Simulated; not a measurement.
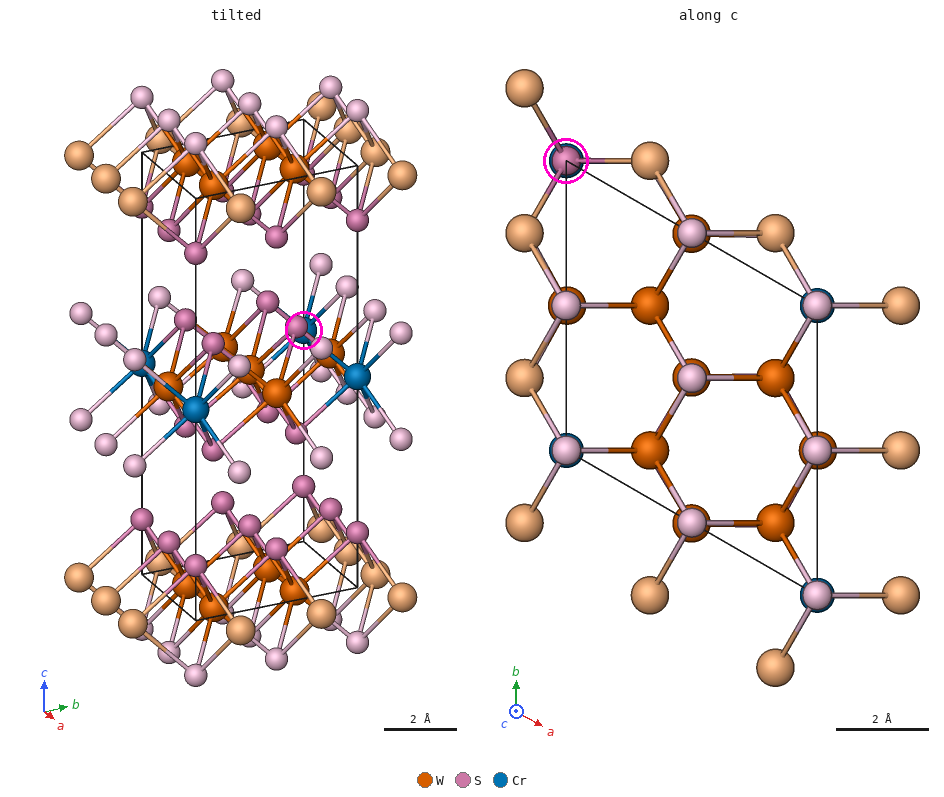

The image is a ball-and-stick drawing of a crystal, viewed slightly off an axis and along the c axis. The simulation cell is outlined; an atom on or near a face, edge or corner is repeated at each equivalent position. The first bonded neighbours in the surrounding cells are also shown, in fainter colours.

The composition is CrW₇S₁₆.

Give the coordination environment of W.

Each W has six S in a trigonal prismatic arrangement at about 2.4 Å. Not all metal-metal contacts are counted.

What extended units do the bonds make?

The bonds build CrW3S8 and WS2 layers parallel to (001).

The structure was taken from a structure listed in the Materials Project, repeated into a supercell with a point defect put in. The atoms were relaxed in a fixed cell with DFT PBE+D3(BJ), scalar-relativistic, plane waves, PAW.

Cost: the PBE+D3(BJ) relaxation behind this (24 atoms in its input) needed 4.9 min of wall time on 4 threads of AMD EPYC 7R43 (Zen 3), with a peak memory of 1.8 GiB. The host was shared, so the time is rough. The program was a development build.
